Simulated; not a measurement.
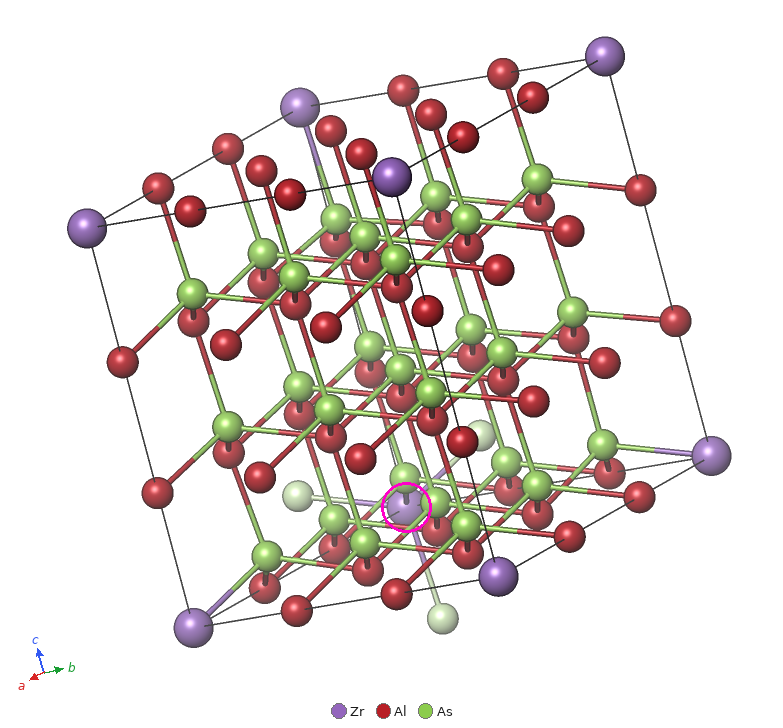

Drawn in the ball-and-stick manner and seen slightly off an axis. One simulation cell is framed, with atoms on its boundary repeated. The neighbours of the ringed atom that lie outside the box are added in fainter colours.

The box has a = 12.01 Å, b = 12.01 Å, c = 12.01 Å, α = 60.00°, β = 60.00°, γ = 60.00°.

The composition is ZrAl₂₆As₂₇.

**What lattice type does the structure have?**

Face-centred cubic.

**Look at the ringed atom: what is it and what does it bond to?**

It is the only zirconium atom in the cell, bonded to four As in a tetrahedral arrangement at about 2.6 Å.

**Give the coordination environment of Al.**

Four As in a tetrahedral arrangement at about 2.4 Å.

**How far does the bonding extend?**

The bonds build a three-dimensional framework.

The structure was taken from a structure as deposited in the Crystallography Open Database, repeated into a supercell with a point defect put in. The atoms were relaxed in a fixed cell with the program, DFT, PBE, plane-wave PAW, scalar-relativistic.

Timing: a run of the calculation behind this (54 atoms in its input) needed 6.3 min of wall time on 4 threads of Arm Neoverse V1, with a peak memory of 7.2 GiB. The host was shared, and the program was a development build.
